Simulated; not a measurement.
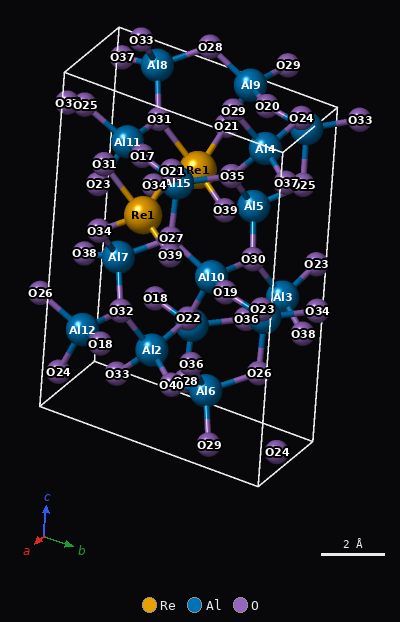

Figure 1. The structure as given in the input (ball-and-stick view of the cell of the calculation, seen slightly off an axis; bonded neighbours outside the cell are drawn too; atoms are numbered from 1 in the order of the input). An atom can appear more than once, as a periodic image.

## What a change does: single-point calculation on Al15ReO24

System: Al15ReO24 (defect cell, 40 atoms in the cell, total charge +1).
Method of run A: DFT PBE, scalar-relativistic, plane waves, PAW, spin-polarised.

The structure derives from a Materials Project entry. Text and figures count atoms from 1; the logs count them from 0 in places.

## Input file, run A
```yaml
crystal:
  lattice:
    - [4.835558, 2.752169, 4.924533]
    - [4.835559, -2.752169, -4.924533]
    - [-4.835559, 8.256506, -4.924533]
  atoms:
    - { symbol: Re, position: [1.0029032444, 0.398559868, 0.6687084165], spin: 0.2 }
    - { symbol: Al, position: [0.4822769216, 0.3631777453, 0.1859786656] }
    - { symbol: Al, position: [0.2392684862, 0.8723683875, 0.4343047718] }
    - { symbol: Al, position: [0.7315145764, 0.8597529329, 0.9422898382] }
    - { symbol: Al, position: [0.3416937072, 0.7369020995, 0.686560931] }
    - { symbol: Al, position: [0.8190114454, 0.6942157265, 0.1892306043] }
    - { symbol: Al, position: [0.5666299715, 0.2020862511, 0.4365634138] }
    - { symbol: Al, position: [0.0580632316, 0.1966947785, 0.9410300227] }
    - { symbol: Al, position: [0.022949727, 0.6101309057, 0.976286822] }
    - { symbol: Al, position: [0.5304711442, 0.615642916, 0.4723926133] }
    - { symbol: Al, position: [0.2579445684, 0.1343267451, 0.7239609936] }
    - { symbol: Al, position: [0.7711574108, 0.1130169413, 0.2263627403] }
    - { symbol: Al, position: [0.3519924577, 0.9505405188, 0.9721887222] }
    - { symbol: Al, position: [0.8610633702, 0.9415029338, 0.4738338499] }
    - { symbol: Al, position: [0.6039884018, 0.449871323, 0.7236679872] }
    - { symbol: Al, position: [0.1072851143, 0.4479615907, 0.2301140002] }
    - { symbol: O, position: [0.4811006215, 0.2548596956, 0.741142923] }
    - { symbol: O, position: [0.9900754109, 0.2473332017, 0.2462998285] }
    - { symbol: O, position: [0.7504732291, 0.7332472269, 0.4839813604] }
    - { symbol: O, position: [0.2296694664, 0.7380654958, 0.9724582849] }
    - { symbol: O, position: [0.8609325106, 0.4790119528, 0.8013751513], spin: 0.2 }
    - { symbol: O, position: [0.3684483041, 0.487829759, 0.2950939999] }
    - { symbol: O, position: [0.1212014083, 0.9854657178, 0.5434472006] }
    - { symbol: O, position: [0.6127126325, 0.9830980464, 0.0473168467] }
    - { symbol: O, position: [0.3110909945, 0.9431903897, 0.7968393347] }
    - { symbol: O, position: [0.8036794504, 0.9198612088, 0.2939336809] }
    - { symbol: O, position: [0.5449372266, 0.4240900822, 0.5432068638] }
    - { symbol: O, position: [0.054975324, 0.4246359148, 0.0511750105] }
    - { symbol: O, position: [0.8663347021, 0.7347492647, 0.0441218702] }
    - { symbol: O, position: [0.3921609434, 0.7626439332, 0.5415765277] }
    - { symbol: O, position: [0.0899241249, 0.2278568572, 0.7921267704], spin: 0.2 }
    - { symbol: O, position: [0.6176033671, 0.2419872613, 0.2927358221] }
    - { symbol: O, position: [0.293060243, 0.1703199329, 0.0436648054] }
    - { symbol: O, position: [0.79158025, 0.1582689524, 0.53615521], spin: 0.2 }
    - { symbol: O, position: [0.5446141806, 0.675006758, 0.7902231153] }
    - { symbol: O, position: [0.0518502859, 0.6726146184, 0.2955256333] }
    - { symbol: O, position: [0.8777185108, -0.0051881535, 0.8918397208] }
    - { symbol: O, position: [0.3746551746, 0.0050579499, 0.3745964207] }
    - { symbol: O, position: [0.117267435, 0.5581040527, 0.6018589752], spin: 0.2 }
    - { symbol: O, position: [0.6316537196, 0.495136471, 0.1341792784] }
magnetization:
  spin_polarized: true
total_charge: 1
basis:
  ecutwfc: 420
  fft_grid_basis: typed
kpoints:
  mp_grid: { grid: [2, 2, 2] }
hamiltonian:
  xc: pbe
  pseudopotentials: { kind: paw }
scf:
  occupations: { method: gaussian, width: 0.05 }
output:
  forces: true
  stress: false
  eigenvalues: true
  bader: true
  write_density: true
  volumetric_format: npy
  populations: true
```

Command:
```bash
dft run input.yaml --threads 4 --pin off --max-ram 10240MiB --backend cpu --events-out ev --progress --plain --runs-dir out
```

Hardware: 4 threads of Arm Neoverse V1, 24 GiB of memory available, shared host.

## Output, shortened to warnings, some set-up lines, iterations and results (run A)
```
Basis set: ecut = 420 eV, 10237 PW (Γ), exchange–correlation on 100×100×144 points (8 copies of the dense FFT grid, shifted against one another)
Symmetry: 1 space group operations
k-points: 8
Initial density: superposition of atomic densities (chi_scale 0.1, normalization cell, long waves kept (reshape's long-wave potential 0.47 eV rms))
[...]
SCF iter   1: F=—  HF=-32616.780038 eV  |F-HF|=—  |Δ(HF+E_count)|=         —  Δρ=6.36e-2 (↑6.36e-2 ↓6.15e-2)  dr2=8.89e1  dr2_m=2.94e-1  M=1.000 μB ∫|m|=1.036 μB  β_m=0.30  …
SCF iter   2: F=—  HF=-32600.729619 eV  |F-HF|=—  |Δ(HF+E_count)|=    1.61e1  Δρ=2.85e-2 (↑2.85e-2 ↓2.78e-2)  dr2=1.88e1  dr2_m=1.79e-1  M=1.000 μB ∫|m|=1.045 μB  β_m=0.41  …
SCF iter   3: F=—  HF=-32602.012112 eV  |F-HF|=—  |Δ(HF+E_count)|=    1.28e0  Δρ=1.45e-2 (↑1.36e-2 ↓1.45e-2)  dr2=2.61e0  dr2_m=5.02e-2  M=1.000 μB ∫|m|=1.063 μB  β_m=0.67  …
SCF iter   4: F=—  HF=-32604.131749 eV  |F-HF|=—  |Δ(HF+E_count)|=    2.12e0  Δρ=2.86e-3 (↑2.86e-3 ↓2.85e-3)  dr2=1.37e-1  dr2_m=1.51e-3  M=1.000 μB ∫|m|=1.086 μB  β_m=0.77  …
SCF iter   5: F=—  HF=-32604.176521 eV  |F-HF|=—  |Δ(HF+E_count)|=   4.48e-2  Δρ=1.68e-3 (↑1.66e-3 ↓1.68e-3)  dr2=4.78e-2  dr2_m=1.75e-4  M=1.000 μB ∫|m|=1.090 μB  β_m=0.70  …
[... 10 lines ...]
SCF iter  16: F=—  HF=-32604.184732 eV  |F-HF|=—  |Δ(HF+E_count)|=   1.57e-7  Δρ=6.02e-6 (↑4.25e-6 ↓6.02e-6)  dr2=3.21e-7  dr2_m=2.80e-8  M=1.000 μB ∫|m|=1.145 μB  β_m=0.76  …
SCF iter  17: F=—  HF=-32604.184732 eV  |F-HF|=—  |Δ(HF+E_count)|=  2.84e-10  Δρ=3.69e-6 (↑1.16e-6 ↓3.69e-6)  dr2=4.15e-8  dr2_m=1.72e-8  M=1.000 μB ∫|m|=1.145 μB  β_m=0.88  …
SCF iter  18: F=—  HF=-32604.184732 eV  |F-HF|=—  |Δ(HF+E_count)|=   4.53e-8  Δρ=2.24e-6 (↑8.75e-7 ↓2.24e-6)  dr2=1.85e-8  dr2_m=5.86e-9  M=1.000 μB ∫|m|=1.145 μB  β_m=0.94  …
SCF iter  19: F=-32604.184732 eV  HF=-32604.184732 eV  |F-HF|=4.75e-9  |Δ(HF+E_count)|=   2.03e-8  Δρ=1.06e-6 (↑6.82e-7 ↓1.06e-6)  dr2=9.60e-9  dr2_m=8.43e-10  M=1.000 μB …
SCF 1 converged in 19 iterations: F = -32604.184732 eV  dr2 = 9.60e-9
SCF converged after 19 iterations
Magnetization: 1.0000 μB (102.0000 up, 101.0000 down)
Absolute magnetization: 1.1580 μB (∫|ρ↑−ρ↓|, with the PAW one-centre terms)
Spin contamination: 0.0326 ħ² per cell (⟨S²⟩ above its minimum at these occupations)
Per-site moments (μB) at R_I (Å): [(0.3553634726184113, 0.7360373917805146), (-1.6683196663843928e-6, 0.6970360678903013), (2.9644435938287882e-5, 0.6954639671413484), (1.9983645566783494e-5, 0.6919402128341802), (0.00018653786964959262, 0.7250824257352192), (-3.919421520678867e-6, …
Free energy (F): -32604.184732 eV
Harris-Foulkes:  -32604.184732 eV  (|F-HF|=4.75e-9)
Internal energy: -32604.184732 eV  (E = F + TS)
E sigma→0 (E₀):  -32604.184732 eV
Fermi energy:    4.789955 eV
--- Per-component energies (eV) ---
  E_band       = -991.006681
  E_kinetic    = 5171.908543
  E_local      = -13670.199625  (includes V_loc(G=0)·N_el)
  E_nonlocal   = 1353.146407
  E_hartree    = 5119.082677
  E_xc         = -2779.695130
  E_vxc        = -3008.177337  (∫ρ·V_xc dr)
  E_paw        = -19482.797796  (= ΣΔE_a)
  E_vpaw       = -1075.907384  (= ΣTr[D̂ρ^β])
  E_aug_tail   = 0.060360  (compensation charges beyond the density's cutoff)
[...]
```

The input of run B differs as follows (lines with − go, lines with + come):
```diff
-total_charge: 1
```

What does this change do to the results?

The total energies belong to different systems, so their difference says nothing on which is more stable or more accurate. The gap on the mesh goes from 0.56 to 0.72 eV. The net moment of the cell goes from 1.00 to 0.00 μB. The largest force goes from 2.109 to 0.039 eV/Å. A charged cell is computed with a uniform neutralising background, so its energy and pressure depend on the cell and aren't those of a real crystal. The SCF takes 18 iterations against 19.

## Output, shortened to warnings, some set-up lines, iterations and results (run B)
```
WARN: the starting moments were not kept: 1 of 5 ended reversed and 4 kept their direction, counting a site from 0.1 of the cell's largest site moment. The largest reversed, site 20 (counted from 0, in the order of the report's site_moments_mub), started with +0.2 μB and closes at -3.6e-2 μB in its sphere. The net magnetisation is 0.0e0 μB in size, at most 0.1 of the 1 μB that the starting …
Basis set: ecut = 420 eV, 10237 PW (Γ), exchange–correlation on 100×100×144 points (8 copies of the dense FFT grid, shifted against one another)
Symmetry: 1 space group operations
k-points: 8
Initial density: superposition of atomic densities (chi_scale 0.1, normalization cell, long waves kept (reshape's long-wave potential 0.47 eV rms))
[...]
SCF iter   1: F=—  HF=-32606.245254 eV  |F-HF|=—  |Δ(HF+E_count)|=         —  Δρ=5.89e-2 (↑5.78e-2 ↓5.89e-2)  dr2=8.16e1  dr2_m=1.37e-1  M=0.000 μB ∫|m|=0.071 μB  β_m=0.30  …
SCF iter   2: F=—  HF=-32594.034869 eV  |F-HF|=—  |Δ(HF+E_count)|=    1.22e1  Δρ=2.81e-2 (↑2.62e-2 ↓2.81e-2)  dr2=1.88e1  dr2_m=6.96e-2  M=0.001 μB ∫|m|=0.058 μB  β_m=0.41  …
SCF iter   3: F=—  HF=-32596.408787 eV  |F-HF|=—  |Δ(HF+E_count)|=    2.37e0  Δρ=1.36e-2 (↑1.28e-2 ↓1.36e-2)  dr2=2.59e0  dr2_m=1.35e-2  M=0.002 μB ∫|m|=0.052 μB  β_m=0.65  …
SCF iter   4: F=—  HF=-32598.427345 eV  |F-HF|=—  |Δ(HF+E_count)|=    2.02e0  Δρ=3.21e-3 (↑3.21e-3 ↓3.16e-3)  dr2=1.40e-1  dr2_m=8.17e-3  M=-0.000 μB ∫|m|=0.243 μB  β_m=0.76  …
SCF iter   5: F=—  HF=-32598.500673 eV  |F-HF|=—  |Δ(HF+E_count)|=   7.33e-2  Δρ=3.16e-3 (↑3.16e-3 ↓3.00e-3)  dr2=3.37e-2  dr2_m=3.48e-2  M=-0.000 μB ∫|m|=0.659 μB  β_m=0.85  …
[... 9 lines ...]
SCF iter  15: F=—  HF=-32598.616875 eV  |F-HF|=—  |Δ(HF+E_count)|=   2.40e-7  Δρ=4.25e-6 (↑4.25e-6 ↓4.01e-6)  dr2=2.13e-7  dr2_m=1.84e-8  M=0.000 μB ∫|m|=1.274 μB  β_m=0.77  …
SCF iter  16: F=—  HF=-32598.616875 eV  |F-HF|=—  |Δ(HF+E_count)|=   1.74e-9  Δρ=1.73e-6 (↑1.73e-6 ↓1.70e-6)  dr2=2.53e-8  dr2_m=6.58e-9  M=0.000 μB ∫|m|=1.274 μB  β_m=0.86  …
SCF iter  17: F=—  HF=-32598.616875 eV  |F-HF|=—  |Δ(HF+E_count)|=   1.94e-8  Δρ=1.04e-6 (↑1.04e-6 ↓8.03e-7)  dr2=1.03e-8  dr2_m=1.30e-9  M=0.000 μB ∫|m|=1.274 μB  β_m=0.85  …
SCF iter  18: F=-32598.616875 eV  HF=-32598.616875 eV  |F-HF|=2.95e-10  |Δ(HF+E_count)|=   3.42e-9  Δρ=2.91e-7 (↑2.86e-7 ↓2.91e-7)  dr2=9.34e-10  dr2_m=1.81e-10  M=0.000 μB …
SCF 1 converged in 18 iterations: F = -32598.616875 eV  dr2 = 9.34e-10
WARN: the starting moments were not kept: 1 of 5 ended reversed and 4 kept their direction, counting a site from 0.1 of the cell's largest site moment. The largest reversed, site 20 (counted from 0, in the order of the report's site_moments_mub), started with +0.2 μB and closes at -3.6e-2 μB in its …
SCF converged after 18 iterations
Magnetization: 0.0000 μB (102.0000 up, 102.0000 down)
Absolute magnetization: 1.3105 μB (∫|ρ↑−ρ↓|, with the PAW one-centre terms)
Spin contamination: 0.7055 ħ² per cell (⟨S²⟩ above its minimum at these occupations)
[...]
```

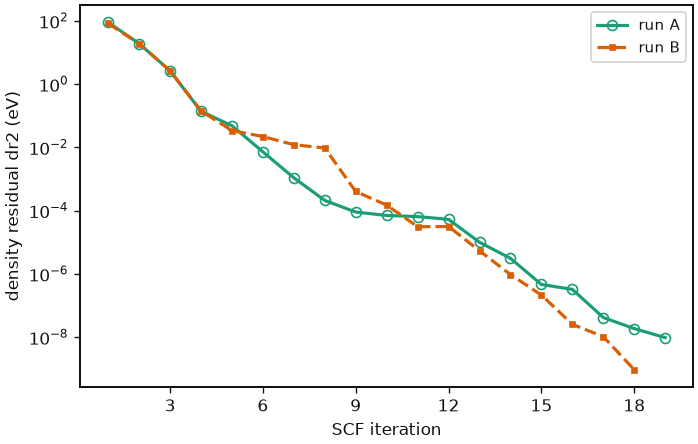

Figure 2. Convergence of the two runs: density residual dr2 against the SCF iteration. Run A takes 19 iterations in all, and run B takes 18.

## The two runs side by side

| quantity | run A | run B |
| --- | --- | --- |
| outcome | converged | converged |
| free energy per atom (eV) | −815.1046 | −814.9654 |
| gap on the mesh (eV) | 0.56 | 0.72 |
| net moment of the cell (μB) | 1.00 | 0.00 |
| absolute moment of the cell (μB) | 1.16 | 1.31 |
| largest force (eV/Å) | 2.109 | 0.039 |
| SCF iterations | 19 | 18 |
| irreducible k-points | 8 | 8 |
| plane waves at Γ | 10237 | 10237 |
| wall time (shared host) | 2.8 min | 2.9 min |

For both runs: Spin–orbit coupling is left out, which matters for Re. For run A: The cell is charged and computed with a neutralising background, so its energy and pressure depend on the cell and aren't those of a real crystal. For run B: Warnings: starting moments were lost or changed.
